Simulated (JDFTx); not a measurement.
Geometry relaxation of NbRu (part 2 of 2)

The same run, continued: NbRu (Pm-3m, 2 atoms in the cell); Kohn-Sham DFT of a periodic cell, TPSS, SG15-PBE-1.2, no spin polarisation (JDFTx 1.7.0 (patched build)); cutoff 1088.45 eV, 3×3×3 k-mesh, fermi-dirac of 0.05 eV. The structure derives from an entry of the Crystallography Open Database. The settings are looser than a standard set-up, so the numbers are not reference values.

Geometry of the input (Å; fractional positions):
```
3.1840  0.0000  0.0000
0.0000  3.1840  0.0000
0.0000  0.0000  3.1840
Ru 0.5000  0.5000  0.5000
Nb 0.0000  0.0000  0.0000
```

Log, continued:
```
-------- Electronic minimization -----------
Will mix electronic and kinetic density at each iteration.
	FillingsUpdate:  mu: +0.769762612  nElectrons: 29.000000
	FillingsUpdate:  mu: +0.800086689  nElectrons: 29.000000
SCF: Cycle:  0   F: -151.336709788197311   dF: +8.510e-03   |Residual|: 4.886e-01   |deigs|: 6.457e-04
	FillingsUpdate:  mu: +0.796946208  nElectrons: 29.000000
SCF: Cycle:  1   F: -151.323925227502883   dF: +1.278e-02   |Residual|: 3.005e-01   |deigs|: 2.531e-02
	FillingsUpdate:  mu: +0.792237203  nElectrons: 29.000000
SCF: Cycle:  2   F: -151.348989287163306   dF: -2.506e-02   |Residual|: 2.105e-01   |deigs|: 1.690e-02
	FillingsUpdate:  mu: +0.792016234  nElectrons: 29.000000
SCF: Cycle:  3   F: -151.358376254025529   dF: -9.387e-03   |Residual|: 1.240e-02   |deigs|: 6.880e-03
	FillingsUpdate:  mu: +0.792197812  nElectrons: 29.000000
SCF: Cycle:  4   F: -151.358365732597690   dF: +1.052e-05   |Residual|: 1.111e-02   |deigs|: 3.056e-04
	FillingsUpdate:  mu: +0.792462433  nElectrons: 29.000000
SCF: Cycle:  5   F: -151.358386434455667   dF: -2.070e-05   |Residual|: 1.812e-03   |deigs|: 3.753e-04
	FillingsUpdate:  mu: +0.792403549  nElectrons: 29.000000
SCF: Cycle:  6   F: -151.358387059127608   dF: -6.247e-07   |Residual|: 4.749e-04   |deigs|: 9.760e-05
	FillingsUpdate:  mu: +0.792384632  nElectrons: 29.000000
SCF: Cycle:  7   F: -151.358387077200462   dF: -1.807e-08   |Residual|: 2.182e-04   |deigs|: 2.347e-05
	FillingsUpdate:  mu: +0.792394201  nElectrons: 29.000000
SCF: Cycle:  8   F: -151.358387082999798   dF: -5.799e-09   |Residual|: 5.261e-05   |deigs|: 1.627e-05
	FillingsUpdate:  mu: +0.792393109  nElectrons: 29.000000
SCF: Cycle:  9   F: -151.358387084140958   dF: -1.141e-09   |Residual|: 4.501e-05   |deigs|: 3.172e-06
	FillingsUpdate:  mu: +0.792391977  nElectrons: 29.000000
SCF: Cycle: 10   F: -151.358387084665139   dF: -5.242e-10   |Residual|: 3.761e-05   |deigs|: 1.638e-06
	FillingsUpdate:  mu: +0.792391816  nElectrons: 29.000000
SCF: Cycle: 11   F: -151.358387084783431   dF: -1.183e-10   |Residual|: 3.767e-05   |deigs|: 2.393e-07
SCF: Converged (|Delta E|<1.000000e-09 for 2 iters).

Setting wave functions to eigenvectors of Hamiltonian
# Lattice vectors:
R =
[      5.95953            0            0  ]
[            0      5.95953            0  ]
[            0            0      5.95953  ]
unit cell volume = 211.659

# Strain tensor in Cartesian coordinates:
[  -0.00953285            0            0  ]
[            0  -0.00953285            0  ]
[            0            0  -0.00953285  ]

# Stress tensor in Cartesian coordinates [Eh/a0^3]:
[ -3.55516e-06            0            0  ]
[            0 -3.55516e-06            0  ]
[            0            0 -3.55516e-06  ]

# Ionic positions in cartesian coordinates:
ion Ru   2.979764958592229   2.979764958592229   2.979764958592229 1
ion Nb  -0.000000000000000  -0.000000000000000  -0.000000000000000 1

# Forces in Cartesian coordinates:
force Ru   0.000000000000000  -0.000000000000000  -0.000000000000000 1
force Nb  -0.000000000000000  -0.000000000000000   0.000000000000000 1

# Energy components:
   Eewald =     -129.1592469291793179
       EH =       22.5854120796294424
     Eloc =      -84.4879840782019755
      Enl =        8.4195006551181422
      Exc =      -16.7272160854735539
       KE =       48.0122344911650529
-------------------------------------
     Etot =     -151.3572998669421850
       TS =        0.0010872178412494
-------------------------------------
        F =     -151.3583870847834305

LatticeMinimize: Iter:   2  F: -151.358387084783431  |grad|_K:  2.166e-04  alpha:  1.000e+00  linmin:  1.000e+00

-------- Electronic minimization -----------
Will mix electronic and kinetic density at each iteration.
	FillingsUpdate:  mu: +0.792391816  nElectrons: 29.000000
	FillingsUpdate:  mu: +0.791903651  nElectrons: 29.000000
SCF: Cycle:  0   F: -151.358381184865692   dF: +2.719e-06   |Residual|: 7.645e-03   |deigs|: 1.561e-07
	FillingsUpdate:  mu: +0.791948840  nElectrons: 29.000000
SCF: Cycle:  1   F: -151.358377586448171   dF: +3.598e-06   |Residual|: 4.968e-03   |deigs|: 4.134e-04
	FillingsUpdate:  mu: +0.792033590  nElectrons: 29.000000
SCF: Cycle:  2   F: -151.358385133441004   dF: -7.547e-06   |Residual|: 3.107e-03   |deigs|: 2.733e-04
	FillingsUpdate:  mu: +0.792034981  nElectrons: 29.000000
SCF: Cycle:  3   F: -151.358387241106698   dF: -2.108e-06   |Residual|: 2.262e-04   |deigs|: 1.070e-04
	FillingsUpdate:  mu: +0.792031793  nElectrons: 29.000000
SCF: Cycle:  4   F: -151.358387246957818   dF: -5.851e-09   |Residual|: 1.439e-04   |deigs|: 4.001e-06
	FillingsUpdate:  mu: +0.792025502  nElectrons: 29.000000
SCF: Cycle:  5   F: -151.358387251561766   dF: -4.604e-09   |Residual|: 5.661e-05   |deigs|: 9.860e-06
	FillingsUpdate:  mu: +0.792024276  nElectrons: 29.000000
SCF: Cycle:  6   F: -151.358387252064034   dF: -5.023e-10   |Residual|: 2.516e-05   |deigs|: 1.599e-06
	FillingsUpdate:  mu: +0.792025916  nElectrons: 29.000000
SCF: Cycle:  7   F: -151.358387252078188   dF: -1.415e-11   |Residual|: 3.365e-05   |deigs|: 3.174e-06
SCF: Converged (|Delta E|<1.000000e-09 for 2 iters).

Setting wave functions to eigenvectors of Hamiltonian
# Lattice vectors:
R =
[      5.96031            0            0  ]
[            0      5.96031            0  ]
[            0            0      5.96031  ]
unit cell volume = 211.742

# Strain tensor in Cartesian coordinates:
[  -0.00940285            0            0  ]
[            0  -0.00940285            0  ]
[            0            0  -0.00940285  ]

# Stress tensor in Cartesian coordinates [Eh/a0^3]:
[ -6.03712e-07            0            0  ]
[            0 -6.03712e-07            0  ]
[            0            0 -6.03712e-07  ]

# Ionic positions in cartesian coordinates:
ion Ru   2.980156042603726   2.980156042603726   2.980156042603726 1
ion Nb  -0.000000000000000  -0.000000000000000  -0.000000000000000 1

# Forces in Cartesian coordinates:
force Ru  -0.000000000000000  -0.000000000000000  -0.000000000000000 1
force Nb   0.000000000000000  -0.000000000000000  -0.000000000000000 1

# Energy components:
   Eewald =     -129.1422974420745220
       EH =       22.5923040348554380
     Eloc =      -84.5108399938398378
      Enl =        8.4193608178051971
      Exc =      -16.7267287875671222
       KE =       48.0109013625116035
-------------------------------------
     Etot =     -151.3573000083092097
       TS =        0.0010872437689684
-------------------------------------
        F =     -151.3583872520781881

LatticeMinimize: Iter:   3  F: -151.358387252078188  |grad|_K:  3.680e-05  alpha:  1.000e+00  linmin: -1.000e+00

-------- Electronic minimization -----------
Will mix electronic and kinetic density at each iteration.
	FillingsUpdate:  mu: +0.792025916  nElectrons: 29.000000
	FillingsUpdate:  mu: +0.791933142  nElectrons: 29.000000
SCF: Cycle:  0   F: -151.358386989996490   dF: +1.386e-07   |Residual|: 1.519e-03   |deigs|: 5.743e-09
	FillingsUpdate:  mu: +0.791940332  nElectrons: 29.000000
SCF: Cycle:  1   F: -151.358386819852115   dF: +1.701e-07   |Residual|: 1.051e-03   |deigs|: 8.494e-05
	FillingsUpdate:  mu: +0.791957254  nElectrons: 29.000000
[... 2 further cycles ...]
SCF: Cycle:  4   F: -151.358387251283489   dF: -2.442e-10   |Residual|: 2.833e-05   |deigs|: 5.706e-07
	FillingsUpdate:  mu: +0.791956071  nElectrons: 29.000000
SCF: Cycle:  5   F: -151.358387251451603   dF: -1.681e-10   |Residual|: 1.155e-05   |deigs|: 2.008e-06
SCF: Converged (|Delta E|<1.000000e-09 for 2 iters).

Setting wave functions to eigenvectors of Hamiltonian
LatticeMinimize: 	Wolfe criterion not satisfied: alpha: 1  (E-E0)/|gdotd0|: 0.0662407  gdotd/gdotd0: -0.668136 (taking cubic step)

-------- Electronic minimization -----------
Will mix electronic and kinetic density at each iteration.
	FillingsUpdate:  mu: +0.791956071  nElectrons: 29.000000
	FillingsUpdate:  mu: +0.792010866  nElectrons: 29.000000
SCF: Cycle:  0   F: -151.358387162878955   dF: +4.683e-08   |Residual|: 9.017e-04   |deigs|: 2.032e-09
	FillingsUpdate:  mu: +0.792006524  nElectrons: 29.000000
SCF: Cycle:  1   F: -151.358387103947706   dF: +5.893e-08   |Residual|: 6.181e-04   |deigs|: 4.998e-05
	FillingsUpdate:  mu: +0.791996543  nElectrons: 29.000000
[... 2 further cycles ...]
SCF: Cycle:  4   F: -151.358387253068940   dF: -8.180e-11   |Residual|: 1.735e-05   |deigs|: 3.129e-07
	FillingsUpdate:  mu: +0.791997316  nElectrons: 29.000000
SCF: Cycle:  5   F: -151.358387253116092   dF: -4.715e-11   |Residual|: 7.460e-06   |deigs|: 1.185e-06
SCF: Converged (|Delta E|<1.000000e-09 for 2 iters).

Setting wave functions to eigenvectors of Hamiltonian
# Lattice vectors:
R =
[      5.96037            0            0  ]
[            0      5.96037            0  ]
[            0            0      5.96037  ]
unit cell volume = 211.748

# Strain tensor in Cartesian coordinates:
[   -0.0093931            0            0  ]
[            0   -0.0093931            0  ]
[            0            0   -0.0093931  ]

# Stress tensor in Cartesian coordinates [Eh/a0^3]:
[ -4.47538e-08            0            0  ]
[            0 -4.47538e-08            0  ]
[            0            0 -4.47538e-08  ]

# Ionic positions in cartesian coordinates:
ion Ru   2.980185385048295   2.980185385048295   2.980185385048295 1
ion Nb  -0.000000000000000  -0.000000000000000  -0.000000000000000 1

# Forces in Cartesian coordinates:
force Ru   0.000000000000000   0.000000000000000   0.000000000000000 1
force Nb   0.000000000000000  -0.000000000000000  -0.000000000000000 1

# Energy components:
   Eewald =     -129.1410259269812286
       EH =       22.5928834275751775
     Eloc =      -84.5126689754313531
      Enl =        8.4193531223400946
      Exc =      -16.7267016267930337
       KE =       48.0108599732411818
-------------------------------------
     Etot =     -151.3573000060491722
       TS =        0.0010872470669289
-------------------------------------
        F =     -151.3583872531160921

LatticeMinimize: Iter:   4  F: -151.358387253116092  |grad|_K:  2.728e-06  alpha:  3.992e-01  linmin: -1.000e+00
LatticeMinimize: Converged (|Delta F|<1.000000e-06 for 2 iters).

Dumping 'run.eigStats' ...
	eMin: -1.915434 at state 0 ( [ +0.000000 +0.000000 +0.000000 ] spin 0 )
	HOMO: +0.791062 at state 2 ( [ +0.000000 +0.333333 +0.333333 ] spin 0 )
	mu  : +0.791997
	LUMO: +0.807711 at state 1 ( [ +0.000000 +0.000000 +0.333333 ] spin 0 )
	eMax: +1.308419 at state 1 ( [ +0.000000 +0.000000 +0.333333 ] spin 0 )
	HOMO-LUMO gap: +0.016649
	Optical gap  : +0.020431 at state 2 ( [ +0.000000 +0.333333 +0.333333 ] spin 0 )
Done!
```

Trajectory as extended XYZ (Å, eV, eV/Å), 5 frames, from step=0 to step=4:
```
2
Lattice="3.1840 0.0000 0.0000 0.0000 3.1840 0.0000 0.0000 0.0000 3.1840" Properties=species:S:1:pos:R:3:forces:R:3 step=0 energy=-4118.65173
Ru    1.5920    1.5920    1.5920    0.0000   0.0000   0.0000
Nb    0.0000    0.0000    0.0000    0.0000   0.0000   0.0000
2
Lattice="3.1795 0.0000 0.0000 0.0000 3.1795 0.0000 0.0000 0.0000 3.1795" Properties=species:S:1:pos:R:3:forces:R:3 step=1 energy=-4118.65714
Ru    1.5898    1.5898    1.5898    0.0000   0.0000   0.0000
Nb    0.0000    0.0000    0.0000    0.0000   0.0000   0.0000
2
Lattice="3.1536 0.0000 0.0000 0.0000 3.1536 0.0000 0.0000 0.0000 3.1536" Properties=species:S:1:pos:R:3:forces:R:3 step=2 energy=-4118.67153
Ru    1.5768    1.5768    1.5768    0.0000   0.0000   0.0000
Nb    0.0000    0.0000    0.0000    0.0000   0.0000   0.0000
2
Lattice="3.1541 0.0000 0.0000 0.0000 3.1541 0.0000 0.0000 0.0000 3.1541" Properties=species:S:1:pos:R:3:forces:R:3 step=3 energy=-4118.67154
Ru    1.5770    1.5770    1.5770    0.0000   0.0000   0.0000
Nb    0.0000    0.0000    0.0000    0.0000   0.0000   0.0000
2
Lattice="3.1541 0.0000 0.0000 0.0000 3.1541 0.0000 0.0000 0.0000 3.1541" Properties=species:S:1:pos:R:3:forces:R:3 step=4 energy=-4118.67154
Ru    1.5770    1.5770    1.5770    0.0000   0.0000   0.0000
Nb    0.0000    0.0000    0.0000    0.0000   0.0000   0.0000
```

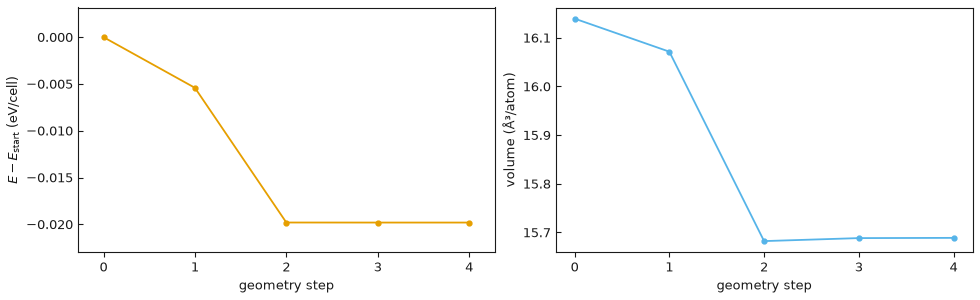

*Progress of the relaxation, step by step (steps are counted from 0).*

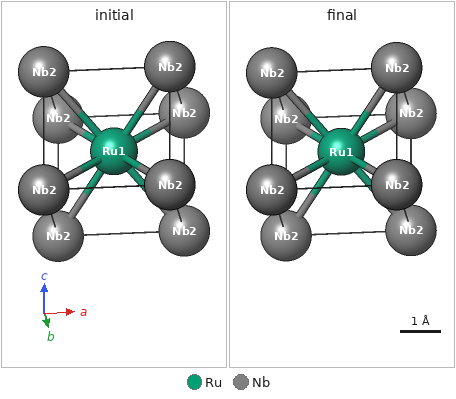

*Before (left) and after (right) the relaxation, at one scale (ball-and-stick view of the cell of the calculation, seen at an oblique angle).*

After 4 geometry steps the energy has fallen by 19.8 meV per cell of the calculation. All forces vanish by symmetry, so only the cell relaxes. No atom moves by more than 0.005 Å relative to the cell. Cell: a = b = c 3.184 → 3.154 Å (−0.9 %). Volume −2.8 %. Among the contacts that change: Ru1–Nb2 2.757 → 2.732 Å. The space group stays Pm-3m (No. 221). (Atoms are counted from 1 in the order of the input.)

Results in brief:

```tsv
quantity	value
outcome	converged
space group (tolerance 0.01 Å)	Pm-3m (221)
electrons treated	29
free energy	−4118.6715 eV
Fermi energy	21.551 eV
gap on the k-point mesh	none (metallic)
pressure	0.00 GPa
final volume	31.38 Å³
largest force (length of the vector) at the end	under 0.001 eV/Å
final cell	a = 3.154 Å, b = 3.154 Å, c = 3.154 Å, α = 90.00°, β = 90.00°, γ = 90.00°
hardware	1 thread of AMD EPYC (Zen 5), 32 GiB of memory available, shared host
```

Settings noted for this run: functional set to TPSS. The settings depart from the standard set-up of this series, which can bear on the numbers. Points of doubt noted for this run: coarse mesh; metagga forces on grid.
